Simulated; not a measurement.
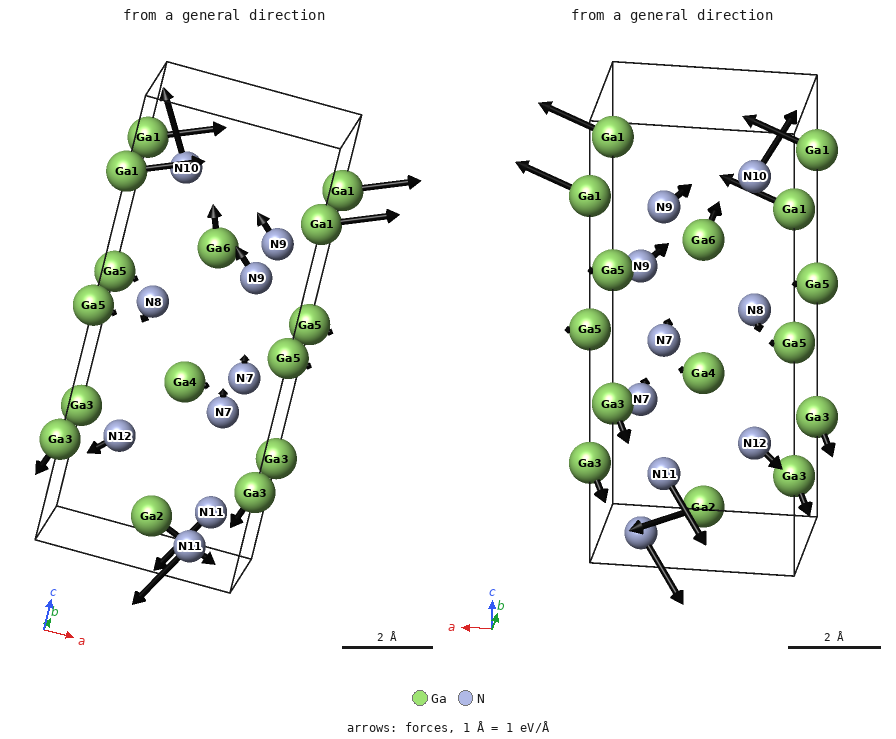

The figure gives a spheres-only picture of the atoms, viewed from two general directions. One simulation cell is outlined, and atoms on its boundary appear in each equivalent place. The arrows are the computed forces on the atoms.

System: GaN. Setup: DFT PBE, scalar-relativistic, plane waves, PAW; a kinetic-energy cutoff of 420 eV, the zone sampled with 6×8×3 points, Gaussian smearing of 0.05 eV, no spin polarisation.

Q: Is the structure at a minimum of the energy?

A: No. The atoms still feel forces of up to about 1.6 eV/Å, far above a usual threshold of 0.01 to 0.03 eV/Å.

It derives from a structure listed in the Materials Project. The crystal was then opened or pressed together across a cut. A calculation with the program used it as input.

The PBE single point behind this (12 atoms in its input) took 17 s (wall time) on 2 threads of Intel Xeon Platinum 8124M (Skylake/Cascade Lake), with a peak memory of 0.62 GiB. The host was shared with other jobs. The program was a development build.
